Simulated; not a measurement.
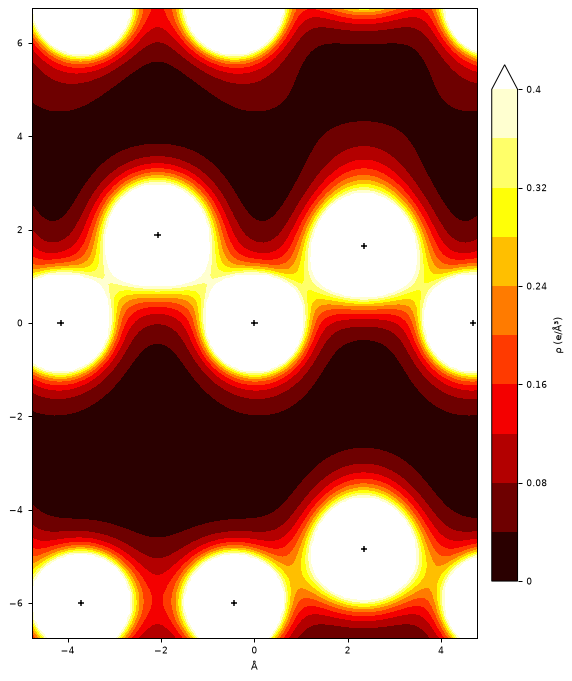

The valence pseudo-density on a plane through atoms (crosses mark nuclei in the plane).

Level of theory: DFT PBE, scalar-relativistic, plane waves, PAW.

Candidates:
A. Al$_{4}$In$_{4}$Sb$_{7}$, a = 8.84 Å, b = 9.13 Å, c = 12.79 Å, α = 90.01°, β = 89.98°, γ = 90.01°. Space group Imm2; a generated structure, not necessarily the stable one; computed without spin polarisation.
B. SnO$_{2}$, a = 5.81 Å, b = 5.81 Å, c = 5.81 Å, α = 112.29°, β = 108.08°, γ = 108.08°. Space group P4₂/mnm; a structure from a database of computed crystals, not necessarily the ambient phase.

> Which candidate gave the map?

Candidate A: Al$_{4}$In$_{4}$Sb$_{7}$ on the (010) plane of the conventional cell, which holds In and Sb. In–Sb (2.80 Å): ρ at the midpoint is about 0.37 e/Å³. In–Sb (2.87 Å): ρ at the midpoint is about 0.33 e/Å³.

Wall times: PBE cell relaxation (12 atoms), 1.9 min on 2 threads of Arm Neoverse V1; PBE single point (15 atoms), 3.1 min on 4 threads of Arm Neoverse V2. This isn't a like-for-like benchmark. The hosts were shared with other jobs. The program was a development build.
